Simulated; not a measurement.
System: C lifted off a slab of content Ag₅.

Structure:
```
CELL_PARAMETERS angstrom
2.90370 0.00000 0.00000
-1.45180 2.51470 0.00000
0.00000 0.00000 28.49570
ATOMIC_POSITIONS crystal
Ag 0.66667 0.33333 0.29829
Ag 0.33333 0.66667 0.38160
Ag 0.66667 0.33333 0.46418
Ag 0.33333 0.66667 0.54675
Ag 0.66667 0.33333 0.63030
C 0.66667 0.83333 0.68599
```

Calculation: energy and normal force of an adatom against its height over the highest atom of the given rigid slab, above the lowest point of a coarse grid of places, energies count from that point, plane waves with PAW datasets, Γ-centred k mesh. Level: r2SCAN, no spin polarisation.

```json
{"setting": "wave cutoff", "value": "500 eV"}
{"setting": "k mesh", "value": "12×12×1"}
{"setting": "occupations", "value": "Gaussian"}
{"setting": "smearing width", "value": "0.1 eV"}
{"setting": "boundary", "value": "dipole corrected"}
{"setting": "adsorbate", "value": "C"}
```

Predict the energy against height. The height takes the values 1.037, 1.287, 1.587, 1.887, 2.287, 2.787, 3.587, 4.587 Å.

The energy is 1.266 eV at height 1.037 Å and 1.798 eV at 4.587 Å; the lowest computed point is at height 1.587 Å (0.000 eV), in a single well.

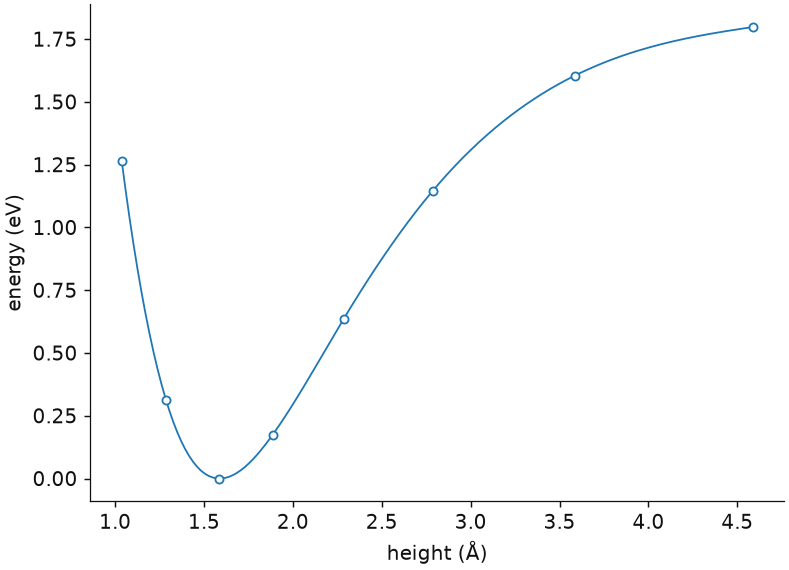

Caveats: without spin the lifted atom lies too high; xc potential rough in thin density.

Wall time of the runs with 6 atoms in the input: r2SCAN single point (7 runs), 20 to 33 s each; r2SCAN relaxation, 1.7 min. They ran on 4 threads of Arm Neoverse V2. Launch command: `dft run input.yaml --threads 4 --pin off --max-ram 10240MiB --backend cpu --events-out ev --progress --plain --runs-dir out`. The times give a sense of scale, and aren't a controlled comparison. The hosts were shared, and the program was a development build.
